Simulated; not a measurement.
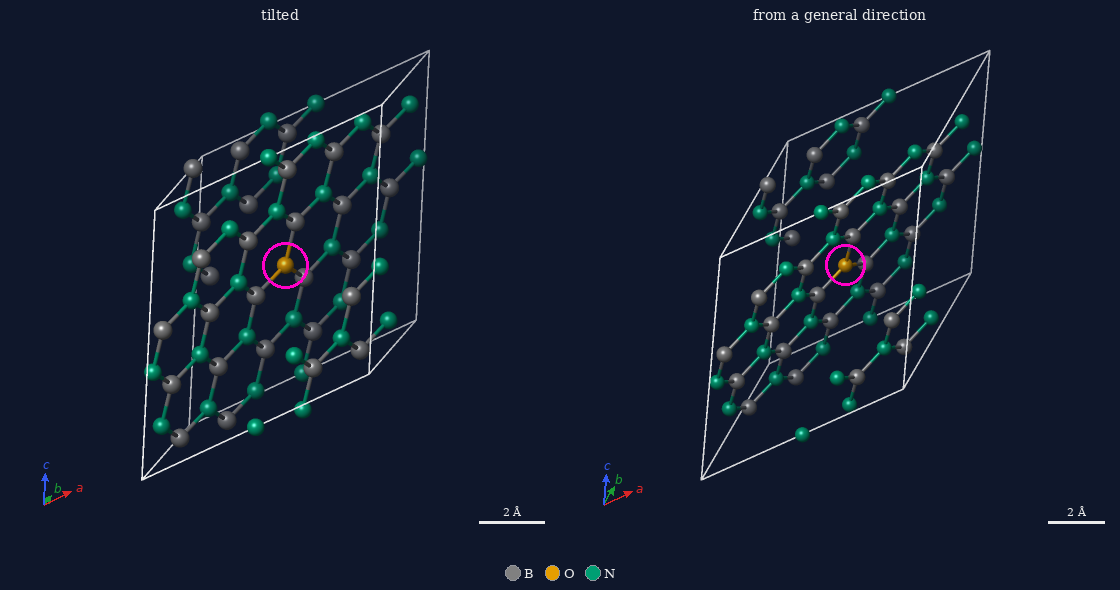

A ball-and-stick rendering, viewed slightly off an axis and from a general direction. One supercell is framed, with atoms on its boundary repeated. The host is BN, in a cell of 48 sites, and the cell is neutral. A ring marks the defect's site.

Question: How does this supercell depart from the perfect host?

Answer: Oxygen on a nitrogen site (a substitutional impurity). It is bonded to three B in a trigonal planar arrangement at about 1.5 Å.

Level of theory: DFT PBE+D3(BJ), scalar-relativistic, plane waves, PAW. Settings were a kinetic-energy cutoff of 420 eV, a 2×2×2 grid in reciprocal space, Gaussian smearing of 0.01 eV, collinear spins.

Question: Is the defect spin-polarised?

Answer: Yes, a net moment of 1.0 μB per cell in this solution.

The atoms were relaxed in the host's cell with the program, DFT PBE+D3(BJ), scalar-relativistic, plane waves, PAW.

Time and hardware: a run of the PBE+D3(BJ) relaxation behind this (48 atoms in its input) needed 2.8 min of wall time on 4 threads of Arm Neoverse V1, with a peak memory of 1.6 GiB. The machine was shared, and the program was a development build.
